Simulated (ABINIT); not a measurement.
OsSi: geometry relaxation (part 1 of 2)

The run: geometry relaxation of OsSi (2 atoms in the cell). Method and program: Kohn-Sham DFT of a periodic cell, BLYP, DFT+U, JTH PAW PBE v2.0, no spin polarisation (ABINIT 10.8.3).

The structure derives from a Materials Project entry.

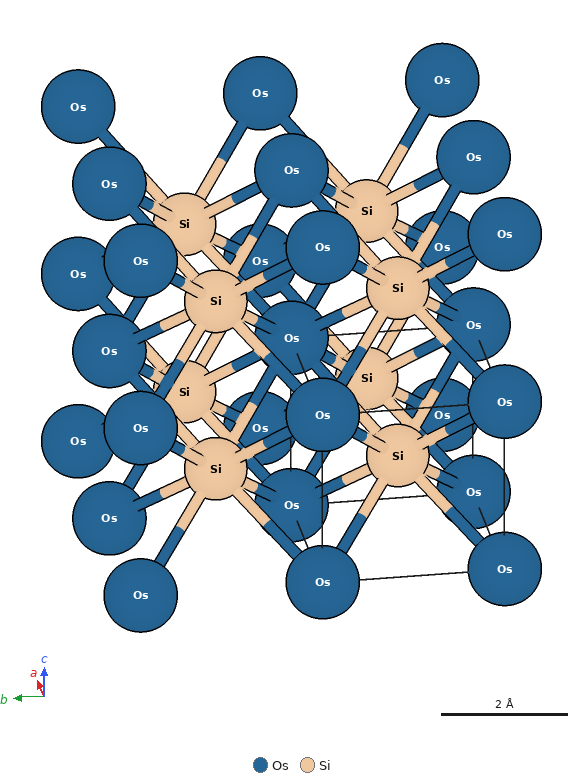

Figure 1. The input geometry (ball-and-stick view of the cell of the calculation, repeated 2 × 2 × 2, seen at an oblique angle). Near neighbours in the crystal (not all of them lie inside the picture): Os has 8 Si at 2.52 to 2.57 Å; Si has 8 Os at 2.52 to 2.57 Å.

**Input file**
```
# Pseudopotentials
pp_dirpath "./"
pseudos "Os.GGA_PBE-JTH.xml, Si.GGA_PBE-JTH.xml"

# Structure
acell 3*1.0 Angstrom
rprim
     2.9377890000     0.0000000000     0.0000000000
     0.0000000000     2.9377890000     0.0000000000
     0.0000000000     0.0000000000     2.9377890000
ntypat 2
znucl 76 14
natom 2
typat 1 2
xred
     0.0000260000    -0.0035840000     0.0027730000
     0.4993410000     0.4981410000     0.4903880000
chkprim 0
chksymtnons 0
tolsym 1.0e-6

# Plane-wave basis
ecut 15.0
pawecutdg 30.0

# k points
kptopt 2
ngkpt 6 6 6
nshiftk 1
shiftk 0.0 0.0 0.0

# Exchange and correlation
ixc -106131

# Bands and occupations
nband 10
occopt 5
tsmear 0.136 eV

# DFT+U
usepawu 1
lpawu 2 -1
upawu 4.5 0.0 eV
jpawu 0.9 0.0 eV
usedmatpu 5
dmatpawu
    0.34073   0.28292   0.31291   0.11075   0.18549
    0.28292   0.26043   0.29307   0.16243   0.01694
    0.31291   0.29307   0.33070   0.19355  -0.00829
    0.11075   0.16243   0.19355   0.23065  -0.31834
    0.18549   0.01694  -0.00829  -0.31834   0.83749

# Spin
nsym 1

# SCF cycle
nstep 100
tolvrs 1.0e-7
iscf 17
nnsclo 2

# Output
iomode 3
prtwf 0
prtden 0
prteig 0
prtebands 0
enunit 1

# Relaxation
ionmov 2
ntime 60
tolmxf 0.0001
```

Machine: 1 thread of Intel Xeon (Granite Rapids), 64 GiB of memory available, shared host.

Command:
```bash
abinit run.abi > log 2>&1
```

**Log**
```
.Version 10.8.3 of ABINIT
 Symmetries : space group P1 (#  1); Bravais aP (primitive triclinic)
================================================================================
 Values of the parameters that define the memory need of the present run
     intxc =       0    ionmov =       2      iscf =      17    lmnmax =      18
     lnmax =       6     mgfft =      20  mpssoang =       3    mqgrid =    3001
     natom =       2  nloc_mem =       2    nspden =       1   nspinor =       1
    nsppol =       1      nsym =       1    n1xccc =       1    ntypat =       2
    occopt =       5   xclevel =       2
       mpw =         487          nfft =        8000          nkpt =         112
 PAW method is used; the additional fine FFT grid is defined by:
   mgfftf=        30    nfftf =     27000
================================================================================
================================================================================

--------------------------------------------------------------------------------
------------- Echo of variables that govern the present computation ------------
--------------------------------------------------------------------------------
 -outvars: echo values of preprocessed input variables --------
            acell      1.8897261259E+00  1.8897261259E+00  1.8897261259E+00 Bohr
              amu      1.90200000E+02  2.80855000E+01
          chkprim           0
      chksymtnons           0
         dmatpawu        0.34073    0.28292    0.31291    0.11075    0.18549
                         0.28292    0.26043    0.29307    0.16243    0.01694
                         0.31291    0.29307    0.33070    0.19355   -0.00829
                         0.11075    0.16243    0.19355    0.23065   -0.31834
                         0.18549    0.01694   -0.00829   -0.31834    0.83749
             ecut      1.50000000E+01 Hartree
           enunit           1
           ionmov           2
                       outvar_i_n : Printing only first  50 k-points.
              ixc     -106131
            jpawu      3.30743900E-02  0.00000000E+00 Hartree
                       outvar_i_n : Printing only first  50 k-points.
           kptopt           2
         kptrlatt        6    0    0      0    6    0      0    0    6
          kptrlen      3.33096998E+01
            lpawu           2      -1
            natom           2
            nband          10
            ngfft          20      20      20
          ngfftdg          30      30      30
             nkpt         112
           nnsclo           2
            nstep         100
             nsym           1
            ntime          60
           ntypat           2
                       prtocc : prtvol=0, do not print more k-points.
           occopt           5
        pawecutdg      3.00000000E+01 Hartree
         pawxcdev           0
           prtden           0
        prtebands           0
           prteig           0
            prtwf           0
            rprim      2.9377890000E+00  0.0000000000E+00  0.0000000000E+00
                       0.0000000000E+00  2.9377890000E+00  0.0000000000E+00
                       0.0000000000E+00  0.0000000000E+00  2.9377890000E+00
          spgroup           1
           tolmxf      1.00000000E-04
           tolsym      1.00000000E-06
           tolvrs      1.00000000E-07
           tsmear      4.99790782E-03 Hartree
            typat      1  2
            upawu      1.65371950E-01  0.00000000E+00 Hartree
        usedmatpu           5
          usepawu           1
           useylm           1
                       outvars : Printing only first  50 k-points.
           xangst      7.6382514000E-05 -1.0529035776E-02  8.1464888970E-03
                       1.4669584970E+00  1.4634331502E+00  1.4406564721E+00
            xcart      1.4434203227E-04 -1.9896993987E-02  1.5394632903E-02
                       2.7721497975E+00  2.7654878575E+00  2.7224461738E+00
             xred      2.6000000000E-05 -3.5840000000E-03  2.7730000000E-03
                       4.9934100000E-01  4.9814100000E-01  4.9038800000E-01
            znucl       76.00000   14.00000

================================================================================

 chkinp: Checking input parameters for consistency.

================================================================================
== DATASET  1 ==================================================================

--- !DatasetInfo
iteration_state: {dtset: 1, }
dimensions: {natom: 2, nkpt: 112, mband: 10, nsppol: 1, nspinor: 1, nspden: 1, mpw: 487, }
cutoff_energies: {ecut:  15.0, pawecutdg:  30.0, }
electrons: {nelect:   1.20000000E+01, charge:   0.00000000E+00, occopt:   5.00000000E+00, tsmear:   4.99790782E-03, }
meta: {optdriver: 0, ionmov: 2, optcell: 0, iscf: 17, paral_kgb: 0, }
...

 Real(R)+Recip(G) space primitive vectors, cartesian coordinates (Bohr,Bohr^-1):
 R(1)=  5.5516166  0.0000000  0.0000000  G(1)=  0.1801277  0.0000000  0.0000000
 R(2)=  0.0000000  5.5516166  0.0000000  G(2)=  0.0000000  0.1801277  0.0000000
 R(3)=  0.0000000  0.0000000  5.5516166  G(3)=  0.0000000  0.0000000  0.1801277
 Unit cell volume ucvol=  1.7110331E+02 bohr^3
 Angles (23,13,12)=  9.00000000E+01  9.00000000E+01  9.00000000E+01 degrees

 Coarse grid specifications (used for wave-functions):

 getcut: wavevector=  0.0000  0.0000  0.0000  ngfft=  20  20  20
         ecut(hartree)=     15.000   => boxcut(ratio)=   2.06633

 Fine grid specifications (used for densities):

 getcut: wavevector=  0.0000  0.0000  0.0000  ngfft=  30  30  30
         ecut(hartree)=     30.000   => boxcut(ratio)=   2.19167

--- Pseudopotential description ------------------------------------------------
- pspini: atom type   1  psp file is ./Os.GGA_PBE-JTH.xml
 Pseudopotential format is: paw10
 basis_size (lnmax)=  6 (lmn_size= 18), orbitals=   0   0   1   1   2   2
 Spheres core radius: rc_sph= 2.51433382
 Shapefunction is SIN type: shapef(r)=[sin(pi*r/rshp)/(pi*r/rshp)]**2
 Radius for shape functions =  2.20742193
 Compensation charge density is not taken into account in XC energy/potential

- pspini: atom type   2  psp file is ./Si.GGA_PBE-JTH.xml
 Pseudopotential format is: paw10
 basis_size (lnmax)=  4 (lmn_size=  8), orbitals=   0   0   1   1
 Spheres core radius: rc_sph= 1.90944987
 Shapefunction is BESSEL type: shapef(r,l)=aa(1,l)*jl(q(1,l)*r)+aa(2,l)*jl(q(2,l)*r)
 Radius for shape functions =  1.60149249
 Compensation charge density is not taken into account in XC energy/potential

   4.48174630E+02                                ecore*ucvol(ha*bohr**3)
--------------------------------------------------------------------------------

 ******************************************
 DFT+U Method used: FLL
 ******************************************

================================================================================

=== [ionmov= 2] Broyden-Fletcher-Goldfarb-Shanno method (forces)
================================================================================

--- Iteration: ( 1/60) Internal Cycle: (1/1)
--------------------------------------------------------------------------------

---SELF-CONSISTENT-FIELD CONVERGENCE--------------------------------------------

--- !BeginCycle
iteration_state: {dtset: 1, itime: 1, icycle: 1, }
solver: {iscf: 17, nstep: 100, nline: 4, wfoptalg: 10, }
tolerances: {tolvrs: 1.00E-07, }
...

     iter   Etot(hartree)      deltaE(h)  residm     nres2
 ETOT  1  -19.372137837392    -1.937E+01 1.945E-01 6.884E+00
 ETOT  2  -19.392789645345    -2.065E-02 5.634E-02 7.864E-01
 ETOT  3  -19.360149478719     3.264E-02 7.213E-03 8.401E-02
 ETOT  4  -19.353957819957     6.192E-03 1.691E-03 8.339E-04
 ETOT  5  -19.354247093990    -2.893E-04 2.183E-03 1.290E-04
 ETOT  6  -19.472105699476    -1.179E-01 5.630E-04 8.083E-01
 ETOT  7  -19.472107025380    -1.326E-06 1.961E-04 8.086E-01
 ETOT  8  -19.472106042082     9.833E-07 1.406E-04 8.086E-01
 ETOT  9  -19.472107345611    -1.304E-06 9.087E-05 8.082E-01
 ETOT 10  -19.472105356318     1.989E-06 5.547E-05 8.086E-01
 ETOT 11  -19.472019389743     8.597E-05 3.277E-05 8.246E-01
 ETOT 12  -19.471736555206     2.828E-04 2.246E-05 8.703E-01
 ETOT 13  -19.471307644292     4.289E-04 2.081E-05 9.470E-01
 ETOT 14  -19.477253540563    -5.946E-03 1.540E-04 2.390E-03
 ETOT 15  -19.477244949155     8.591E-06 1.097E-04 1.919E-04
 ETOT 16  -19.477244723458     2.257E-07 8.946E-05 1.230E-05
 ETOT 17  -19.477244890405    -1.669E-07 8.813E-05 8.125E-07
 ETOT 18  -19.477244904884    -1.448E-08 7.975E-05 1.387E-08

 At SCF step   18       nres2   =  1.39E-08 < tolvrs=  1.00E-07 =>converged.

 Cartesian components of stress tensor (hartree/bohr^3)
  sigma(1 1)= -6.00292091E-04  sigma(3 2)=  1.85453434E-06
  sigma(2 2)= -6.00118353E-04  sigma(3 1)= -7.75765756E-07
  sigma(3 3)= -5.98570912E-04  sigma(2 1)=  1.04247215E-07

--- !ResultsGS
iteration_state: {dtset: 1, itime: 1, icycle: 1, }
comment   : Summary of ground state results
lattice_vectors:
- [  5.5516166,   0.0000000,   0.0000000, ]
- [  0.0000000,   5.5516166,   0.0000000, ]
- [  0.0000000,   0.0000000,   5.5516166, ]
lattice_lengths: [   5.55162,    5.55162,    5.55162, ]
lattice_angles: [ 90.000,  90.000,  90.000, ] # degrees, (23, 13, 12)
lattice_volume:   1.7110331E+02
convergence: {deltae: -1.448E-08, res2:  1.387E-08, residm:  7.975E-05, diffor: null, }
etotal    :  -1.94772449E+01
entropy   :   0.00000000E+00
fermie    :   4.39207659E-01
cartesian_stress_tensor: # hartree/bohr^3
- [ -6.00292091E-04,   1.04247215E-07,  -7.75765756E-07, ]
- [  1.04247215E-07,  -6.00118353E-04,   1.85453434E-06, ]
- [ -7.75765756E-07,   1.85453434E-06,  -5.98570912E-04, ]
pressure_GPa:   1.7643E+01
xred      :
- [  2.6000E-05,  -3.5840E-03,   2.7730E-03, Os]
- [  4.9934E-01,   4.9814E-01,   4.9039E-01, Si]
cartesian_forces: # hartree/bohr
- [ -1.87009656E-04,   4.70997694E-04,  -3.37643809E-03, ]
- [  1.87009656E-04,  -4.70997694E-04,   3.37643809E-03, ]
force_length_stats: {min:   3.41425623E-03, max:   3.41425623E-03, mean:   3.41425623E-03, }
...

 Integrated electronic density in atomic spheres:
 ------------------------------------------------
 Atom  Sphere_radius  Integrated_density
    1        2.51433          6.80543369
    2        1.90945          1.58770896

 ---------- DFT+U DATA ---------------------------------------------------

 ====== For Atom     1, occupations for correlated orbitals. lpawu =   2

 == Occupation matrix for correlated orbitals:

 Up component only...
     0.65226    0.00000    0.00000   -0.00001   -0.00000
     0.00000    0.65246    0.00001    0.00000   -0.00002
     0.00000    0.00001    0.46513   -0.00001    0.00000
    -0.00001    0.00000   -0.00001    0.65245   -0.00001
    -0.00000   -0.00002    0.00000   -0.00001    0.46508

---OUTPUT-----------------------------------------------------------------------

 Cartesian coordinates (xcart) [bohr]
  1.44342032268317E-04 -1.98969939865249E-02  1.53946329030786E-02
  2.77214979749591E+00  2.76548785754506E+00  2.72244617384598E+00
 Reduced coordinates (xred)
  2.60000000000000E-05 -3.58400000000000E-03  2.77300000000000E-03
  4.99341000000000E-01  4.98141000000000E-01  4.90388000000000E-01
 Cartesian forces (fcart) [Ha/bohr]; max,rms= 3.37644E-03 1.97122E-03 (free atoms)
 -1.87009656139312E-04  4.70997693771339E-04 -3.37643809055289E-03
  1.87009656139312E-04 -4.70997693771339E-04  3.37643809055289E-03
 Gradient of E wrt nuclear positions in reduced coordinates (gred)
  1.03820591619029E-03 -2.61479862740944E-03  1.87446898391754E-02
 -1.03820591619029E-03  2.61479862740944E-03 -1.87446898391754E-02
 Total energy (etotal) [Ha]= -1.94772449048842E+01

--- Iteration: ( 2/60) Internal Cycle: (1/1)
--------------------------------------------------------------------------------

---SELF-CONSISTENT-FIELD CONVERGENCE--------------------------------------------

--- !BeginCycle
iteration_state: {dtset: 1, itime: 2, icycle: 1, }
solver: {iscf: 17, nstep: 100, nline: 4, wfoptalg: 10, }
tolerances: {tolvrs: 1.00E-07, }
...
```

Time and hardware: the BLYP+U relaxation behind this (2 atoms in its input) took 36 s on one thread of Intel Xeon 6975P-C (Granite Rapids). The machine was shared with other jobs.
